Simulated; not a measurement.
# Geometry relaxation, with input and output: PtTe₂ (part 2 of 2)

Continued. System: PtTe₂ (P-3m1, 12 atoms in the cell). Method: DFT PBEsol, scalar-relativistic, plane waves, PAW, no spin polarisation; cutoff 420 eV, 6×6×6 k-mesh, Gaussian smearing of 0.1 eV. The structure derives from a Materials Project entry. It belongs to a series of runs on one base structure; here: 8 of 8 Se sites taken by Te, cell and atoms relaxed.

## Output, continued
```
  k-point 1: bands = ["-85.3901", "-85.3901", "-85.3901", "-85.3901", "-39.6179", "-39.6174", "-39.6174", "-39.6162", "-39.6162", "-39.6154", "-39.6152", "-39.6147", "-39.5207", "-39.5205", "-39.5205", "-39.5205", "-23.7317", "-23.7310", "-23.7306", "-23.7274", "-23.7266", "-23.7266", "-23.7248", "-23.7248", "-23.7216", "-23.7216", "-23.7202", "-23.7182", "-23.7162", "-23.7134", "-23.7134", "-23.7133", "-23.7114", "-23.7114", "-23.7108", "-23.7106", "-23.7106", "-23.7102", "-23.7098", "-23.7096", "-23.7095", "-23.7095", "-23.7082", "-23.7082", "-23.7080", "-23.7075", "-23.7075", "-23.7071", "-23.7057", "-23.7057", "-23.7049", "-23.7049", "-23.7048", "-23.7039", "-23.7036", "-23.7018", "-0.2704", "1.2394", "1.7522", "1.7522", "2.0157", "2.0157", "2.2380", "3.1444", "7.0018", "7.0018", "7.0781", "7.2958", "7.6521", "7.6521", "8.0697", "8.0952", "8.6604", "8.6724", "8.6724", "8.7766", "9.3377", "9.3377", "9.5903", "9.7651", "9.7651", "9.9518", "9.9522", "9.9797", "10.2857", "10.3590", "10.3590", "10.5571", "10.5571", "10.7445", "10.8514", "11.0149", "11.1811", "11.3221", "11.3221", "11.7127", "11.7127", "12.7211", "13.0067", "14.0872", "14.1848", "14.8930", "15.3693", "15.3693", "15.5765", "15.9029", "15.9029", "16.3147", "16.8660", "17.5978", "18.3022", "18.3878", "18.3878", "18.9586", "18.9586", "19.2320", "19.4346", "19.4838", "19.6641", "19.8668"]
  k-point 2: bands = ["-85.3901", "-85.3901", "-85.3901", "-85.3901", "-39.6177", "-39.6177", "-39.6173", "-39.6159", "-39.6159", "-39.6158", "-39.6153", "-39.6148", "-39.5206", "-39.5205", "-39.5205", "-39.5205", "-23.7315", "-23.7309", "-23.7296", "-23.7272", "-23.7267", "-23.7267", "-23.7248", "-23.7248", "-23.7226", "-23.7226", "-23.7198", "-23.7185", "-23.7163", "-23.7147", "-23.7129", "-23.7129", "-23.7117", "-23.7117", "-23.7109", "-23.7109", "-23.7109", "-23.7101", "-23.7095", "-23.7094", "-23.7090", "-23.7086", "-23.7086", "-23.7086", "-23.7081", "-23.7076", "-23.7064", "-23.7064", "-23.7054", "-23.7054", "-23.7053", "-23.7052", "-23.7047", "-23.7047", "-23.7033", "-23.7023", "-0.0487", "0.7518", "1.6838", "1.6838", "2.1223", "2.1223", "2.5523", "3.0104", "6.6639", "6.6639", "7.3314", "7.8008", "7.8008", "7.8336", "8.1871", "8.2740", "8.3678", "8.4853", "8.4853", "8.5376", "9.1559", "9.3736", "9.3736", "9.6972", "9.7995", "9.8909", "10.1681", "10.1681", "10.2704", "10.3689", "10.3689", "10.4395", "10.4395", "10.6982", "11.2012", "11.2852", "11.3925", "11.3925", "11.8767", "11.9216", "12.4603", "12.4603", "12.4714", "13.4536", "14.6355", "14.6937", "14.6937", "15.3207", "15.4168", "15.4168", "15.6210", "16.0913", "17.5325", "17.6207", "18.1349", "18.1349", "18.3480", "18.3480", "18.5352", "19.3561", "19.9135", "19.9459", "20.1393", "20.2381"]
  k-point 67: bands = ["-85.3901", "-85.3901", "-85.3901", "-85.3901", "-39.6178", "-39.6178", "-39.6165", "-39.6165", "-39.6157", "-39.6157", "-39.6150", "-39.6150", "-39.5206", "-39.5206", "-39.5204", "-39.5204", "-23.7303", "-23.7303", "-23.7278", "-23.7278", "-23.7277", "-23.7277", "-23.7265", "-23.7265", "-23.7203", "-23.7203", "-23.7188", "-23.7188", "-23.7163", "-23.7163", "-23.7155", "-23.7155", "-23.7146", "-23.7146", "-23.7125", "-23.7125", "-23.7096", "-23.7096", "-23.7094", "-23.7094", "-23.7080", "-23.7080", "-23.7076", "-23.7076", "-23.7075", "-23.7075", "-23.7073", "-23.7073", "-23.7045", "-23.7045", "-23.7045", "-23.7045", "-23.7036", "-23.7036", "-23.7013", "-23.7013", "1.1935", "1.1935", "1.4981", "1.4981", "1.5729", "1.5729", "1.9765", "1.9765", "7.0680", "7.0680", "7.5497", "7.5497", "8.3439", "8.3439", "8.4087", "8.4087", "8.7008", "8.7008", "8.9786", "8.9786", "9.7326", "9.7326", "9.7624", "9.7624", "10.0249", "10.0249", "10.2497", "10.2497", "10.3163", "10.3163", "10.3666", "10.3666", "10.4018", "10.4018", "10.5457", "10.5457", "10.8885", "10.8885", "12.2591", "12.2591", "12.4841", "12.4841", "12.8358", "12.8358", "13.8832", "13.8832", "14.4623", "14.4623", "14.6082", "14.6082", "16.3924", "16.3924", "17.1025", "17.1025", "17.6328", "17.6328", "18.8817", "18.8817", "19.1402", "19.1402", "19.3030", "19.3030", "19.5624", "19.5624"]
--- Relaxed structure (1 steps of the walk, 1 accepted, 1 SCFs on fresh bases) ---
  F+E_penalty+E_count = -104752.29948876 eV   max|allowed force component| = 3.225e-3 eV/Å   (the final SCF, on the basis selected at the relaxed cell)
  cell:  # Å, volume = 291.2872 Å³
    - [-2.0221777419100304, -3.5025145908942092, -5.1408177618]
    - [-2.0221777419100304, -3.5025145908942092, 5.1408177618]
    - [-6.06653322561003, 3.5025145908826274, 0.0]
  atoms:
    - { symbol: Pt, position: [0.75, 0.75, 0.4999999999999999] }
    - { symbol: Pt, position: [0.5, 0.5, 0.0] }
    - { symbol: Pt, position: [0.25, 0.25, 0.5] }
    - { symbol: Pt, position: [-0.0, 0.0, 0.0] }
    - { symbol: Te, position: [0.1309656321, 0.8690343679, 0.3333333332999999] }
    - { symbol: Te, position: [0.8809656321, 0.6190343679, 0.8333333333] }
    - { symbol: Te, position: [0.6309656321, 0.3690343679, 0.3333333333] }
    - { symbol: Te, position: [0.3809656320999999, 0.11903436789999991, 0.8333333332999999] }
    - { symbol: Te, position: [0.3690343679, 0.6309656321, 0.6666666667] }
    - { symbol: Te, position: [0.11903436790000002, 0.3809656321, 0.16666666669999997] }
    - { symbol: Te, position: [0.8690343679000001, 0.13096563210000012, 0.6666666667] }
    - { symbol: Te, position: [0.6190343679, 0.8809656321, 0.16666666670000008] }
```

## Trajectory as extended XYZ (Å, eV, eV/Å), 2 frames, from step=1 to step=2
```
12
Lattice="-2.0222 -3.5025 -5.1408 -2.0222 -3.5025 5.1408 -6.0665 3.5025 0.0000" Properties=species:S:1:pos:R:3:forces:R:3 step=1 energy=-104752.29949 pressure_GPa=-0.01
Pt   -6.0665   -3.5025    0.0000    0.0000   0.0000   0.0000
Pt   -2.0222   -3.5025    0.0000    0.0000   0.0000   0.0000
Pt   -4.0444    0.0000    0.0000    0.0000   0.0000   0.0000
Pt    0.0000    0.0000    0.0000    0.0000   0.0000   0.0000
Te   -4.0444   -2.3350    3.7943    0.0032  -0.0019  -0.0012
Te   -8.0887   -2.3350   -1.3465    0.0032  -0.0019  -0.0012
Te   -4.0444   -2.3350   -1.3465    0.0032  -0.0019  -0.0012
Te   -6.0665    1.1675   -1.3465    0.0032  -0.0019  -0.0012
Te   -6.0665   -1.1675    1.3465   -0.0032   0.0019   0.0012
Te   -2.0222   -1.1675    1.3465   -0.0032   0.0019   0.0012
Te   -6.0665   -1.1675   -3.7943   -0.0032   0.0019   0.0012
Te   -4.0444   -4.6700    1.3465   -0.0032   0.0019   0.0012
12
Lattice="-2.0222 -3.5025 -5.1408 -2.0222 -3.5025 5.1408 -6.0665 3.5025 0.0000" Properties=species:S:1:pos:R:3:forces:R:3 step=2 energy=-104752.29949 pressure_GPa=-0.01
Pt   -6.0665   -3.5025    0.0000    0.0000   0.0000   0.0000
Pt   -2.0222   -3.5025    0.0000    0.0000   0.0000   0.0000
Pt   -4.0444    0.0000    0.0000    0.0000   0.0000   0.0000
Pt    0.0000    0.0000    0.0000    0.0000   0.0000   0.0000
Te   -4.0444   -2.3350    3.7943    0.0032  -0.0019  -0.0012
Te   -8.0887   -2.3350   -1.3465    0.0032  -0.0019  -0.0012
Te   -4.0444   -2.3350   -1.3465    0.0032  -0.0019  -0.0012
Te   -6.0665    1.1675   -1.3465    0.0032  -0.0019  -0.0012
Te   -6.0665   -1.1675    1.3465   -0.0032   0.0019   0.0012
Te   -2.0222   -1.1675    1.3465   -0.0032   0.0019   0.0012
Te   -6.0665   -1.1675   -3.7943   -0.0032   0.0019   0.0012
Te   -4.0444   -4.6700    1.3465   -0.0032   0.0019   0.0012
```

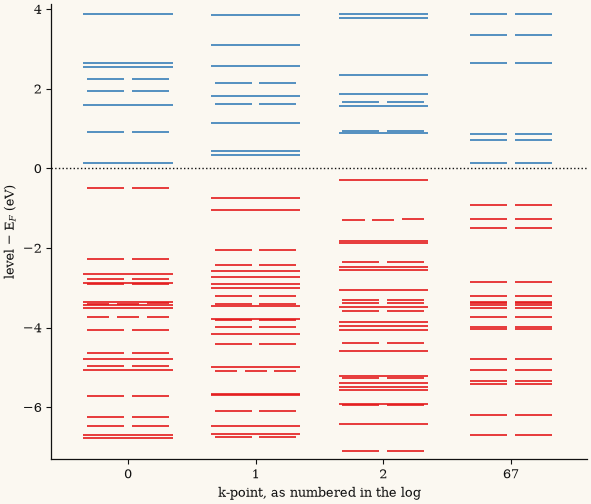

Fig. 1: Kohn–Sham levels near the Fermi level (dotted) at the few k-points that the log prints; levels within 0.02 eV of each other stand side by side. The system is metallic on the full mesh.

This output came from the following input.

## Input file
```yaml
crystal:
  lattice:
    - [-2.0221777419, -3.5025145909, -5.1408177618]
    - [-2.0221777419, -3.5025145909, 5.1408177618]
    - [-6.0665332256, 3.5025145909, 0.0]
  atoms:
    - { symbol: Pt, position: [0.75, 0.75, 0.5] }
    - { symbol: Pt, position: [0.5, 0.5, 0.0] }
    - { symbol: Pt, position: [0.25, 0.25, 0.5] }
    - { symbol: Pt, position: [0.0, 0.0, 0.0] }
    - { symbol: Te, position: [0.1309656321, 0.8690343679, 0.3333333333] }
    - { symbol: Te, position: [0.8809656321, 0.6190343679, 0.8333333333] }
    - { symbol: Te, position: [0.6309656321, 0.3690343679, 0.3333333333] }
    - { symbol: Te, position: [0.3809656321, 0.1190343679, 0.8333333333] }
    - { symbol: Te, position: [0.3690343679, 0.6309656321, 0.6666666667] }
    - { symbol: Te, position: [0.1190343679, 0.3809656321, 0.1666666667] }
    - { symbol: Te, position: [0.8690343679, 0.1309656321, 0.6666666667] }
    - { symbol: Te, position: [0.6190343679, 0.8809656321, 0.1666666667] }
basis:
  ecutwfc: 420
kpoints:
  mp_grid: { grid: [6, 6, 6] }
hamiltonian:
  xc: pbesol
scf:
  occupations: { method: gaussian, width: 0.1 }
output:
  forces: true
  stress: true
  eigenvalues: true
relax:
  adjacent_minimum: "off"
  f_tol: 0.015
  max_steps: 60
  cell: { stress_tol: 0.15 }
```

Run as:
```bash
dft run input.yaml --threads 2 --pin off --max-ram 5120MiB --backend cpu --events-out ev --progress --plain --runs-dir out
```

## Summary

```csv
quantity,value
outcome,converged
space group (tolerance 0.01 Å),P-3m1 (164)
electrons treated,200
free energy,−104752.2995 eV
Fermi energy,13.756 eV
gap on the k-point mesh,none (metallic)
pressure,−0.01 GPa
final volume,291.29 Å³
largest force (length of the vector) at the end,0.004 eV/Å
final cell,"a = 6.541 Å, b = 6.541 Å, c = 7.005 Å, α = 90.00°, β = 90.00°, γ = 103.61°"
hardware,"2 threads of Intel Xeon (Granite Rapids), 192 GiB of memory available, shared host"
wall time,85 s (CPU time 2.8 min)
peak memory,1.8 GiB
```

## Remarks

Spin–orbit coupling is left out, which matters for Pt.
